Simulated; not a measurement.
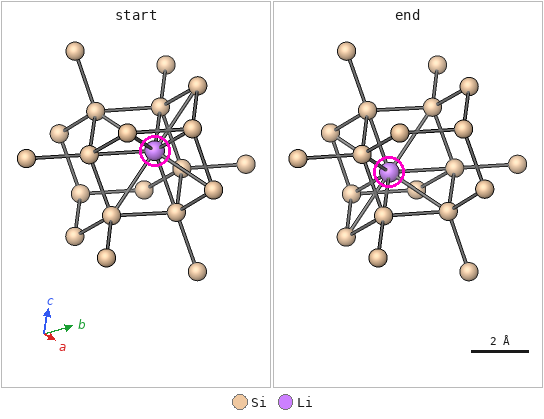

The two relaxed end points of a path for a defect cell of composition LiSi$_{16}$ (cell charge +1) (17 atoms in the cell). Style: ball-and-stick. Shown: the atoms within 4.8 Å of the middle of the path, slightly off an axis. The moving atom is ringed, with any periodic copies. Bonds to atoms that aren't drawn are left out.

The calculation used DFT PBEsol, scalar-relativistic, plane waves, PAW.

The input:
```yaml
crystal:
  lattice:
    - [0.0, 5.4338342048, -5.4338342048]
    - [5.4338342048, 5.4338342048, 0.0]
    - [5.4338342048, 0.0, -5.4338342048]
  atoms:
    - { symbol: Si, position: [0.1265703944, 0.1266367615, 0.1266526949] }
    - { symbol: Si, position: [0.1265156849, 0.6168983287, 0.1266081085] }
    - { symbol: Si, position: [0.6166221345, 0.1266548599, 0.1266693125] }
    - { symbol: Si, position: [0.6250227238, 0.6250357235, 0.1214680904] }
    - { symbol: Si, position: [0.1264976297, 0.1265710291, 0.6169721005] }
    - { symbol: Si, position: [0.1215861503, 0.6249948118, 0.6249952587] }
    - { symbol: Si, position: [0.6250145055, 0.1214962048, 0.6250245792] }
    - { symbol: Si, position: [0.6249854945, 0.6250051882, 0.6250047413] }
    - { symbol: Si, position: [0.2512060389, 0.7471384271, 0.2511764932] }
    - { symbol: Si, position: [0.2489590679, 0.2492425181, 0.2493195667] }
    - { symbol: Si, position: [0.747008694, 0.7471476385, 0.2511866664] }
    - { symbol: Si, position: [0.7470430248, 0.2512215741, 0.2512098408] }
    - { symbol: Si, position: [0.2511645884, 0.7470975139, 0.7471357171] }
    - { symbol: Si, position: [0.2511967749, 0.2511753027, 0.7471615337] }
    - { symbol: Si, position: [0.7491966406, 0.7491077325, 0.7490799786] }
    - { symbol: Si, position: [0.7469967911, 0.2511865028, 0.7471694829] }
    - { symbol: Li, position: [-0.0011057154, -0.0007196412, -0.0006257301] }
total_charge: 1
basis:
  ecutwfc: 420
  xc_grid: 2
kpoints:
  mp_grid: { grid: [3, 3, 3], shift: [0.0, 0.0, 0.0] }
hamiltonian:
  xc: pbesol
scf:
  occupations: { method: gaussian, width: 0.02 }
output:
  forces: true
neb:
  images: 3
  f_tol: 0.05
  max_iterations: 70
  order_check: false
  final_atoms:
    - { symbol: Si, position: [0.1259200214, 0.1223843517, 0.1258922675] }
    - { symbol: Si, position: [0.1278642829, 0.6203978195, 0.1279024861] }
    - { symbol: Si, position: [0.6238235068, 0.1245209592, 0.1278615729] }
    - { symbol: Si, position: [0.6238133336, 0.6203429989, 0.1278523615] }
    - { symbol: Si, position: [0.1278384663, 0.1245336113, 0.6238246973] }
    - { symbol: Si, position: [0.1278305171, 0.6203527769, 0.6238134972] }
    - { symbol: Si, position: [0.6237901592, 0.1244744396, 0.6237784259] }
    - { symbol: Si, position: [0.6256804333, 0.6225211527, 0.6257574819] }
    - { symbol: Si, position: [0.2499952587, 0.749995424, 0.2499948118] }
    - { symbol: Si, position: [0.2500047413, 0.2465762208, 0.2500051882] }
    - { symbol: Si, position: [0.7483918915, 0.7450221221, 0.2581016713] }
    - { symbol: Si, position: [0.7535319096, 0.2465265377, 0.2499642765] }
    - { symbol: Si, position: [0.2580278995, 0.7450407594, 0.7484289709] }
    - { symbol: Si, position: [0.2499754208, 0.2465352895, 0.7535037952] }
    - { symbol: Si, position: [0.7483306875, 0.7449463069, 0.7483451401] }
    - { symbol: Si, position: [0.7483473051, 0.2548598508, 0.7483632385] }
    - { symbol: Li, position: [-0.1243742699, -0.1274510868, -0.1242803588] }
```

Run as
```bash
dft run input.yaml --threads 4 --pin off --max-ram 10240MiB --backend cpu --events-out ev --progress --plain --runs-dir out
```

Q: What barrier does the band find between them, and by what path?

A: The barrier is about 0.58 eV in both directions, with image 2 at the top; the ends have the same energy. The Li atom travels furthest, 2.34 Å from end to end, along [−1 −1 −1], on a straight line. At the highest image its nearest neighbour (Si) is 2.35 Å away, against 2.40 Å at the start, and the surrounding atoms stand up to 0.19 Å off the mean of their end positions. The band converged in 4 iterations, with a climbing image at the top.

Energies of the converged images:

| image | path (Å) | E (eV) |
| --- | --- | --- |
| 0 | 0.00 | 0.000 |
| 1 | 0.63 | 0.253 |
| 2 | 1.27 | 0.577 |
| 3 | 1.90 | 0.252 |
| 4 | 2.54 | 0.000 |

The geometry at the top of the path:

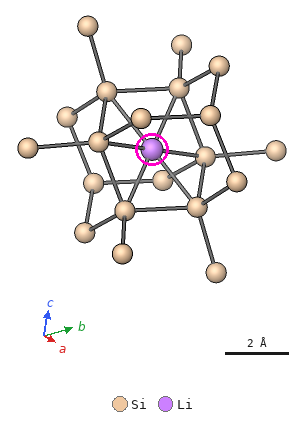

Limits of the set-up: the periodic images lie only 7.7 Å apart, so the values are limited by the cell's size; the cell is charged, on a uniform background, and energies carry no finite-size correction.

The run took 2.8 min on 4 threads of Arm Neoverse N1, on a shared host, peak memory 1.4 GiB.
